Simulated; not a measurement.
A periodic structure is given below.

```cif
data_structure
_symmetry_space_group_name_H-M 'P 1'
_symmetry_Int_Tables_number 1
_cell_length_a 4.3938
_cell_length_b 4.3938
_cell_length_c 25.8742
_cell_angle_alpha 90.000
_cell_angle_beta 90.000
_cell_angle_gamma 90.000
_cell_volume 499.53
loop_
_atom_site_label
_atom_site_type_symbol
_atom_site_fract_x
_atom_site_fract_y
_atom_site_fract_z
_atom_site_occupancy
Sb1 Sb 0.00000 0.50000 0.28986 1
Ga1 Ga 0.50000 0.50000 0.34990 1
Sb2 Sb 0.50000 0.00000 0.40994 1
Ga2 Ga 0.00000 0.00000 0.46998 1
Sb3 Sb 0.00000 0.50000 0.53002 1
Ga3 Ga 0.50000 0.50000 0.59006 1
Sb4 Sb 0.50000 0.00000 0.65010 1
Ga4 Ga 0.00000 0.00000 0.71014 1
```

**What crystal do these data define?**

Chemical formula GaSb. Counting shared atoms by their share gives 4 Ga, 4 Sb, or 8 atoms. With all contacts inside bonding distance counted, the coordination numbers are Ga 2 to 4 (mean 3.5) and Sb 2 to 4 (mean 3.5). The contacts within bonding distance build GaSb layers parallel to (001).

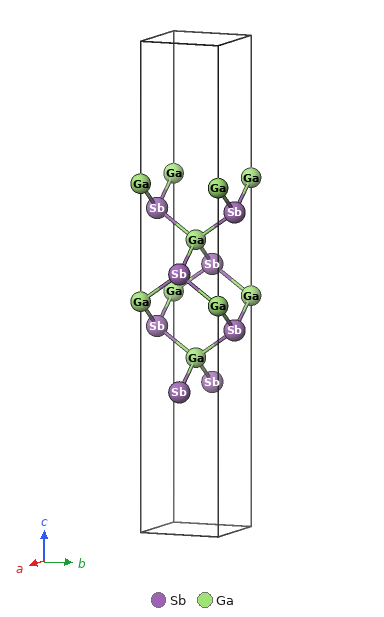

This ball-and-stick model is shown slightly off an axis. The frame is the simulation cell; atoms at its boundary are shown with their periodic copies. Colours: gallium green, antimony purple.

Origin of the cell: a structure based on an entry of the Crystallography Open Database, from which, or from its relaxed cell, a slab was cut. Earlier steps of the study, as a rule a relaxation of our own, may have changed the cell and positions, so they can lie some per cent off the listed ones. It went into a calculation with the program.

Timing: the PBE single point behind this (8 atoms in its input) took 55 s of wall time on one thread of Intel Xeon 6975P-C (Granite Rapids), with a peak memory of 0.96 GiB. Launch command: `dft run input.yaml --threads 1 --pin off --max-ram 2560MiB --backend cpu --events-out ev --progress --plain --runs-dir out`. The host was shared, so the time is rough. The program was a development build.
